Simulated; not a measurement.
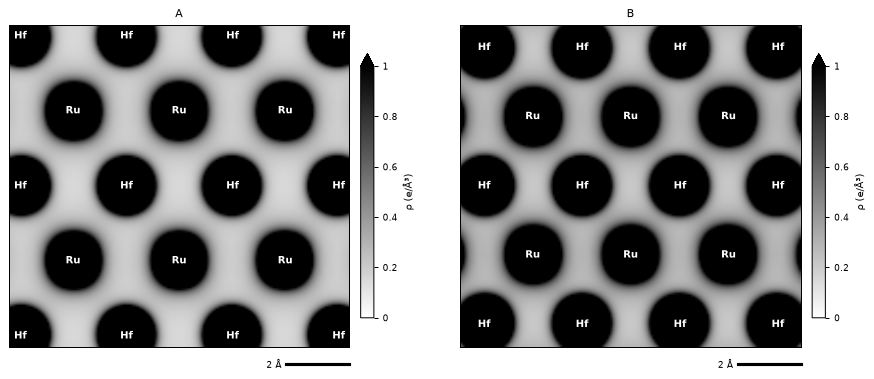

HfRu. The valence electron density of two cells that differ in size, on the (11̄0) plane of each (indices in the axes of the calculation cell), at one length scale and on one colour scale; one has 14.8 and the other 18.9 Å³ an atom.

Space group Pm-3m; computed without spin polarisation.

Computed with DFT PBEsol, scalar-relativistic, plane waves, PAW.

Core electrons are frozen (PAW), and the valence fields are smoothed inside the atomic spheres.

The larger cell:

```xyz
2
Lattice="3.3540 0.0000 0.0000 0.0000 3.3540 0.0000 0.0000 0.0000 3.3540" Properties=species:S:1:pos:R:3 pbc="T T T"
Hf    0.0000    0.0000    0.0000
Ru    1.6770    1.6770    1.6770
```

The smaller cell: a = 3.096 Å, b = 3.096 Å, c = 3.096 Å, α = 90.00°, β = 90.00°, γ = 90.00°.

> Which is the denser cell? Describe the effect of the change.

Panel B is the smaller cell, by 21 % in volume. From the larger cell to the smaller, Hf–Ru goes from 2.90 to 2.68 Å, and the density at its midpoint from 0.27 to 0.38 e/Å³; the pressure goes from −21 to 29 GPa.

Two timed runs behind this (PBEsol single point; inputs of 2 atoms) needed 8.2 s of wall time each, on one thread of Arm Neoverse V1. Launch command: `dft run input.yaml --threads 1 --pin off --max-ram 2560MiB --backend cpu --events-out ev --progress --plain --runs-dir out`. The hosts were shared with other jobs. The program was a development build.
